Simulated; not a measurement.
**Band-structure calculation of PtPb**

The run: band-structure calculation of PtPb (4 atoms in the cell). Method and program: DFT, LDA, all-electron LAPW, scalar-relativistic, no spin polarisation.

The structure derives from an entry of the Crystallography Open Database. Its volume is 1.04 times that of the source entry. It belongs to a series of runs on one base structure; here: volume scaled by 1.04. Figures and captions count atoms from 1; the log counts them from 0 in places.

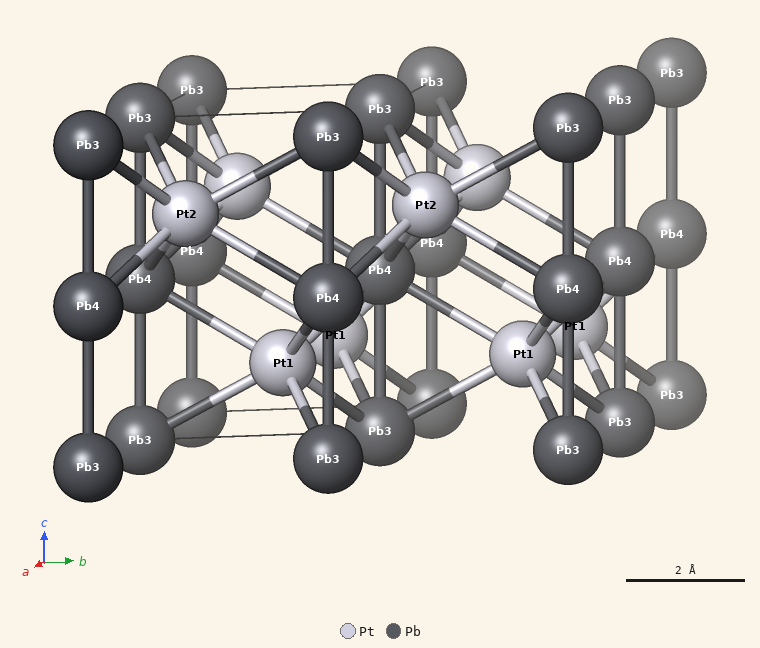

Figure 1. The input geometry (ball-and-stick view of the cell of the calculation, repeated 2 × 2 × 1, seen slightly off an axis; atoms are numbered from 1 in the order of the input). An atom can appear more than once, as a periodic image. Near neighbours in the periodic cell (some may lie outside the picture): Pt has 6 Pb at 2.84 Å; Pb has 2 Pb at 2.76 Å and 6 Pt at 2.84 Å.

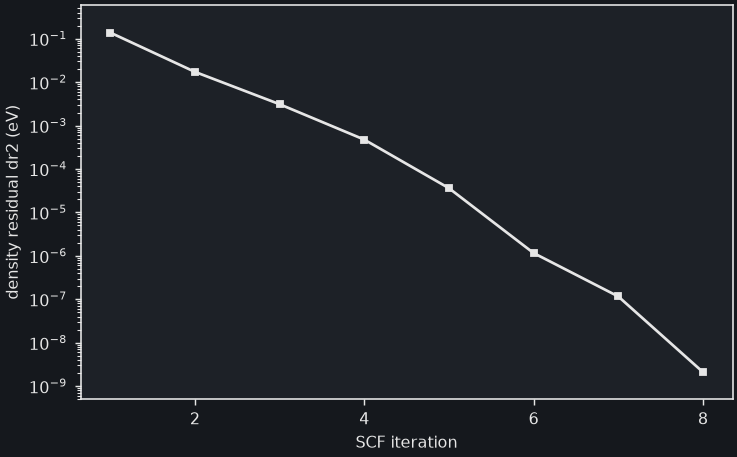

Figure 2. Convergence of the self-consistent field: density residual dr2 against the SCF iteration. The residual falls at every step.

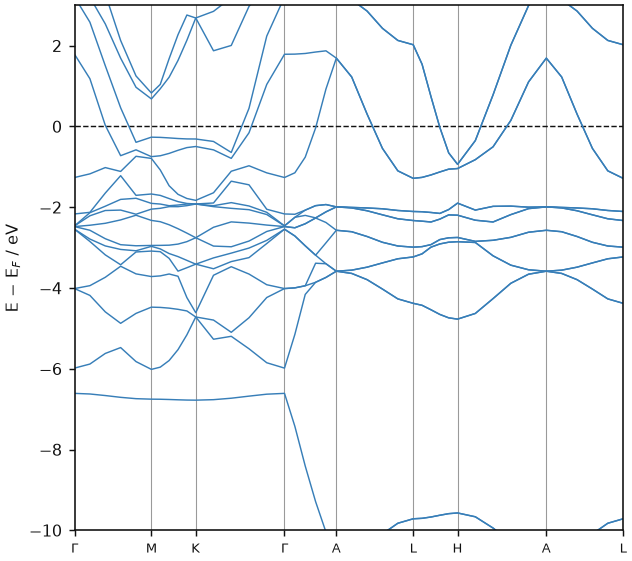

Figure 3. Band structure along Γ–M–K–Γ–A–L–H–A–L, with energies from the Fermi level. Bands cross the Fermi level: a metal at this level of theory.

The input that produced these results follows, with the program's output.

Input file
```yaml
crystal:
  lattice:
    - [4.3059283585, 0.0, 0.0]
    - [-2.1529641793, 3.7290433454, 0.0]
    - [0.0, 0.0, 5.5277977072]
  atoms:
    - { symbol: Pt, position: [0.3333333333, 0.6666666667, 0.25] }
    - { symbol: Pt, position: [0.6666666667, 0.3333333333, 0.75] }
    - { symbol: Pb, position: [0.0, 0.0, 0.0] }
    - { symbol: Pb, position: [0.0, 0.0, 0.5] }
kpoints:
  mp_grid: { grid: [10, 10, 7] }
  band_path:
    path:
      - [0.0, 0.0, 0.0]
      - [0.5, 0.0, 0.0]
      - [0.3333333333, 0.3333333333, 0.0]
      - [0.0, 0.0, 0.0]
      - [0.0, 0.0, 0.5]
      - [0.5, 0.0, 0.5]
      - [0.3333333333, 0.3333333333, 0.5]
      - [0.0, 0.0, 0.5]
      - [0.5, 0.0, 0.5]
    npoints: 5
scf:
  occupations: { method: fermi_dirac, width: 0.05 }
hamiltonian:
  xc: lda
  pseudopotentials: { kind: all_electron, lapw: { basis_error: 0.0005 } }
output:
  forces: true
  stress: true
  eigenvalues: true
```

Launch command:
```bash
dft run input.yaml --threads 1 --pin off --max-ram 4096MiB --backend cpu --events-out ev --progress --plain --runs-dir out
```

Output
```
LAPW: plane waves up to 8.827 Å⁻¹, error target 5.0e-4 eV per atom; small_component_spin mean_spin; Pt in spheres of 1.382 Å, 42 of its electrons in bands, Dirac shells []; Pb in spheres of 1.382 Å, 46 of its electrons in bands, Dirac shells [] (how accurate: hamiltonian.pseudopotentials.lapw.basis_error, Limitations)
Engine: dft, aarch64-unknown-linux-gnu
Pseudopotentials: kind: all_electron
Pseudopotential: Pt, LAPW, valence charge 42, lapw/all_electron/scalar/gaussian/Pt, Koelling and Harmon's equation, gaussian nucleus
Pseudopotential: Pb, LAPW, valence charge 46, lapw/all_electron/scalar/gaussian/Pb, Koelling and Harmon's equation, gaussian nucleus
Functional definition: SPW92
  exchange = slater_x
  correlation = pw_c
Crystal: 4 atoms, lattice volume = 88.760 Å³
Basis set: ecut = 296.8490194207903 eV, 1011 PW (Γ), exchange–correlation at level 2
Bands: 106, of which v1, the nominal top of the filled ones, is band 88 counted from 1 (87 counted from 0)
Symmetry: 24 space group operations
Space group: P63/mmc (ITA 194), of the structure as read, at distance tolerance 4.5e-5 Å
k-points: 56 of 700
Non-local potential: Pt, projectors of the file, none
Non-local potential: Pb, projectors of the file, none
Initial density: superposition of atomic densities (chi_scale 0.1, normalization cell, long waves kept (reshape's long-wave potential 0.00 eV rms))
Initial wavefunctions: plane waves of lowest kinetic energy (no species holds an atomic orbital)
Functional: x = slater, c = lda
iter 1 solved again at ethr=7.89e-5 eV; its pass at ethr=1.00e-1 eV (dr2=1.39e-1 eV) is discarded
SCF iter   1: F=—  HF=-2136883.039018 eV  |F-HF|=—  |Δ(HF+E_count)|=         —  Δρ=1.63e-2  dr2=1.39e-1  ethr=7.89e-5  ⟨swp⟩=3.0  Hψ=36311  notcnv=0
preconditioner: auto → LDOS  [metal: Δε(μ)=0.027 eV  Ē_g=18.081 eV  σ=0.050 eV  W_gap=0.13  n_scr=40 (ndim 8)  ℏωp=27.3 eV  f_vac=0.179  D(μ)=2.71/eV (n_scr^D=22)  β→1.0]
SCF iter   2: F=—  HF=-2136882.900522 eV  |F-HF|=—  |Δ(HF+E_count)|=   1.38e-1  Δρ=3.68e-3  dr2=1.73e-2  ethr=7.89e-5  ⟨swp⟩=2.8  Hψ=18154  notcnv=0
SCF iter   3: F=—  HF=-2136882.716969 eV  |F-HF|=—  |Δ(HF+E_count)|=   1.84e-1  Δρ=2.21e-3  dr2=3.11e-3  ethr=9.83e-6  ⟨swp⟩=3.0  Hψ=18792  notcnv=0
SCF iter   4: F=—  HF=-2136882.705431 eV  |F-HF|=—  |Δ(HF+E_count)|=         —  Δρ=7.93e-4  dr2=4.76e-4  ethr=1.77e-6  ⟨swp⟩=2.0  Hψ=17044  notcnv=0
the basis was enlarged: its passes take 420.5 KiB over the memory plan, 1 of 1 planned eigensolver slots
iter 5 solved again at ethr=2.06e-8 eV; its pass at ethr=2.70e-7 eV (dr2=3.62e-5 eV) is discarded
SCF iter   5: F=—  HF=-2136882.705116 eV  |F-HF|=—  |Δ(HF+E_count)|=   3.16e-4  Δρ=1.86e-4  dr2=3.62e-5  ethr=2.06e-8  ⟨swp⟩=2.0  Hψ=29160  notcnv=0
SCF iter   6: F=—  HF=-2136882.705119 eV  |F-HF|=—  |Δ(HF+E_count)|=   3.56e-6  Δρ=2.84e-5  dr2=1.16e-6  ethr=2.05e-8  ⟨swp⟩=2.2  Hψ=17058  notcnv=0
SCF iter   7: F=—  HF=-2136882.705115 eV  |F-HF|=—  |Δ(HF+E_count)|=   3.96e-6  Δρ=1.38e-5  dr2=1.16e-7  ethr=6.59e-10  ⟨swp⟩=2.0  Hψ=17044  notcnv=0
SCF iter   8: F=-2136882.705115 eV  HF=-2136882.705115 eV  |F-HF|=4.66e-10  |Δ(HF+E_count)|=   2.19e-8  Δρ=2.00e-6  dr2=2.10e-9  ethr=6.62e-11  ⟨swp⟩=2.0  Hψ=17044  notcnv=0
SCF 1 converged in 8 iterations: F = -2136882.705115 eV  dr2 = 2.10e-9
NSCF: frozen V_eff on 41 k-points
SCF converged after 8 iterations
Free energy (F): -2136882.705115 eV
Harris-Foulkes:  -2136882.705115 eV  (|F-HF|=4.66e-10)
Internal energy: -2136882.682505 eV  (E = F + TS)
E sigma→0 (E₀):  -2136882.693810 eV
Entropy (-TS):   -0.022610 eV (-5.652 meV/atom)
Fermi energy:    19.695751 eV
--- Per-component energies (eV) ---
  E_band       = -18961.123297
  E_kinetic    = 2445695.782912
  E_xc         = -39379.253244
  E_electrostatic = -4543199.212174  (all electrons and nuclei)
  E_smearing   = -0.022610  (= −TS)
  E_closure    = 0.000000  (closes the sum)
  E_atoms      = -2136860.887223  (free atoms, spherical and without spin; not in F)
  Σ components = -2136882.705115   (vs F -2136882.705115, Δ=0.00e0)
  Basis errors (estimates in eV, not in F): energy 1.5e-4 per atom: plane waves 1.4e-4 (7.6e-5 summed), levels above the bands 3.1e-137, relativity 9.5e-9, radial functions 1.6e-5, core shells 1.2e-7; eigenvalues (radial functions only) 2.1e-6; not estimated: angular momenta, meshes, grids; target (lapw.basis_error) 5.0e-4; muffin-tin radii Pt 1.382 Å, Pb 1.382 Å
--- Forces (eV/Å), atoms counted from 1 ---
  atom   1  Pt     0.00000000    -0.00000000    -0.00000000
  atom   2  Pt    -0.00000000     0.00000000     0.00000000
  atom   3  Pb    -0.00000000    -0.00000000    -0.00000000
  atom   4  Pb    -0.00000000     0.00000000     0.00000000
  max |Σ_I F_I| component: 5.78e-19 eV/Å
--- Stress (GPa, compression-positive) ---
       -6.179647      -0.000000       0.000000
       -0.000000      -6.179647      -0.000000
        0.000000      -0.000000      17.917980
  P = ⅓ Tr σ = 1.8529 GPa (18.529 kbar)
--- Band table (eV; the first three rows and the last of 56) ---
  k-point 0: bands = ["-377.1281", "-377.1281", "-377.1205", "-377.1205", "-377.1205", "-377.1205", "-377.1008", "-377.1008", "-377.1008", "-377.1008", "-282.3913", "-282.3913", "-282.3913", "-282.3913", "-282.3830", "-282.3830", "-282.3830", "-282.3830", "-282.3609", "-282.3609", "-119.9450", "-119.9431", "-109.0615", "-109.0614", "-109.0575", "-109.0575", "-109.0575", "-109.0575", "-109.0465", "-109.0465", "-109.0465", "-109.0465", "-109.0299", "-109.0299", "-109.0299", "-109.0299", "-78.0432", "-78.0430", "-61.7612", "-61.7014", "-61.6166", "-61.6166", "-61.6121", "-61.6121", "-46.6105", "-46.6105", "-46.6105", "-46.6105", "-46.5968", "-46.5968", "-46.5967", "-46.5967", "-46.5899", "-46.5899", "-46.5899", "-46.5899", "-46.5783", "-46.5783", "-32.2400", "-32.2400", "-32.2361", "-32.2361", "-32.1661", "-32.1553", "1.6489", "2.3436", "2.3436", "2.8363", "2.8363", "2.8809", "2.8809", "3.0986", "3.0986", "3.3733", "7.7072", "13.0869", "13.7125", "15.6823", "15.6823", "17.1521", "17.1521", "17.2174", "17.2174", "17.2342", "17.2342", "17.5298", "18.4327", "21.4845", "22.9044", "22.9044", "24.8555", "25.1924", "25.1924", "25.4760", "25.4760", "26.8774", "27.8470", "29.0358", "29.2298", "29.2298", "29.5594", "31.7572", "31.7572", "32.6776", "33.3917", "33.3917"]
  k-point 1: bands = ["-377.1281", "-377.1281", "-377.1205", "-377.1205", "-377.1205", "-377.1205", "-377.1008", "-377.1008", "-377.1008", "-377.1008", "-282.3913", "-282.3913", "-282.3913", "-282.3913", "-282.3830", "-282.3830", "-282.3830", "-282.3830", "-282.3609", "-282.3609", "-119.9449", "-119.9432", "-109.0615", "-109.0614", "-109.0575", "-109.0575", "-109.0575", "-109.0575", "-109.0465", "-109.0465", "-109.0465", "-109.0465", "-109.0299", "-109.0299", "-109.0299", "-109.0299", "-78.0432", "-78.0430", "-61.7583", "-61.7044", "-61.6164", "-61.6164", "-61.6123", "-61.6123", "-46.6105", "-46.6105", "-46.6105", "-46.6105", "-46.5968", "-46.5968", "-46.5967", "-46.5967", "-46.5899", "-46.5899", "-46.5899", "-46.5899", "-46.5783", "-46.5783", "-32.2398", "-32.2398", "-32.2363", "-32.2363", "-32.1655", "-32.1558", "1.7337", "2.3771", "2.3771", "2.8396", "2.8396", "2.8755", "2.8755", "3.0612", "3.0612", "3.2896", "7.8096", "11.8402", "14.9879", "15.7176", "15.7176", "16.8793", "16.8793", "17.2234", "17.2234", "17.5133", "17.5295", "17.5295", "18.6778", "21.4928", "22.9084", "22.9084", "24.3463", "24.5171", "24.5171", "26.1421", "26.1421", "26.9013", "28.0800", "28.7149", "29.0488", "29.0488", "29.1638", "31.9657", "31.9657", "33.4028", "33.5338", "33.5338"]
  k-point 2: bands = ["-377.1281", "-377.1281", "-377.1205", "-377.1205", "-377.1205", "-377.1205", "-377.1008", "-377.1008", "-377.1008", "-377.1008", "-282.3913", "-282.3913", "-282.3913", "-282.3913", "-282.3830", "-282.3830", "-282.3830", "-282.3830", "-282.3609", "-282.3609", "-119.9446", "-119.9435", "-109.0615", "-109.0614", "-109.0575", "-109.0575", "-109.0575", "-109.0575", "-109.0465", "-109.0465", "-109.0465", "-109.0465", "-109.0299", "-109.0299", "-109.0299", "-109.0299", "-78.0431", "-78.0430", "-61.7500", "-61.7127", "-61.6158", "-61.6158", "-61.6129", "-61.6129", "-46.6105", "-46.6105", "-46.6105", "-46.6105", "-46.5968", "-46.5968", "-46.5967", "-46.5967", "-46.5899", "-46.5899", "-46.5899", "-46.5899", "-46.5783", "-46.5783", "-32.2392", "-32.2392", "-32.2368", "-32.2368", "-32.1640", "-32.1573", "1.9727", "2.4720", "2.4720", "2.8493", "2.8493", "2.8528", "2.8528", "2.9661", "2.9661", "3.0530", "8.1229", "10.5241", "15.8234", "15.8234", "16.2166", "16.5404", "16.5404", "17.4078", "17.4078", "17.4444", "17.7244", "17.7244", "19.5358", "21.5338", "22.9382", "22.9382", "23.5479", "23.8233", "23.8233", "26.1234", "26.8479", "26.8479", "27.0701", "28.4640", "28.6050", "28.6050", "30.5144", "32.5362", "32.5362", "33.8096", "33.8096", "34.9248"]
  k-point 55: bands = ["-377.1281", "-377.1281", "-377.1205", "-377.1205", "-377.1205", "-377.1205", "-377.1008", "-377.1008", "-377.1008", "-377.1008", "-282.3913", "-282.3913", "-282.3913", "-282.3913", "-282.3830", "-282.3830", "-282.3830", "-282.3830", "-282.3609", "-282.3609", "-119.9443", "-119.9438", "-109.0615", "-109.0614", "-109.0575", "-109.0575", "-109.0575", "-109.0575", "-109.0465", "-109.0465", "-109.0465", "-109.0465", "-109.0299", "-109.0299", "-109.0299", "-109.0299", "-78.0431", "-78.0431", "-61.7380", "-61.7247", "-61.6149", "-61.6149", "-61.6139", "-61.6139", "-46.6105", "-46.6105", "-46.6105", "-46.6105", "-46.5968", "-46.5968", "-46.5967", "-46.5967", "-46.5899", "-46.5899", "-46.5899", "-46.5899", "-46.5783", "-46.5783", "-32.2395", "-32.2390", "-32.2389", "-32.2383", "-32.1605", "-32.1602", "2.3367", "2.5968", "2.6043", "2.7268", "2.7605", "2.7650", "2.8770", "2.8895", "2.9116", "2.9216", "9.8105", "10.4518", "14.8916", "15.0324", "16.6824", "16.8519", "16.9205", "16.9863", "17.4046", "17.5449", "17.6194", "17.6632", "18.6549", "18.6996", "18.9566", "19.2879", "23.1656", "25.3381", "27.0736", "27.6521", "28.2508", "28.2824", "28.7942", "29.0682", "30.2961", "30.8302", "31.6719", "31.8662", "35.3796", "35.7761", "35.9325", "36.4972"]
```

Summary

| quantity | value |
| --- | --- |
| outcome | converged |
| space group (tolerance 0.01 Å) | P6₃/mmc (194) |
| electrons in bands | 176 |
| free energy | −2136882.7051 eV |
| Fermi energy | 19.696 eV |
| pressure | 1.85 GPa |
| electronic character | metal |
| largest force (length of the vector) | under 0.001 eV/Å |
| hardware | 1 thread of Arm Neoverse V2, 24 GiB of memory available, shared host |
| wall time | 3.4 min |
| peak memory | 1.1 GiB |

Remarks

Spin–orbit coupling is left out, which matters for Pb and Pt.
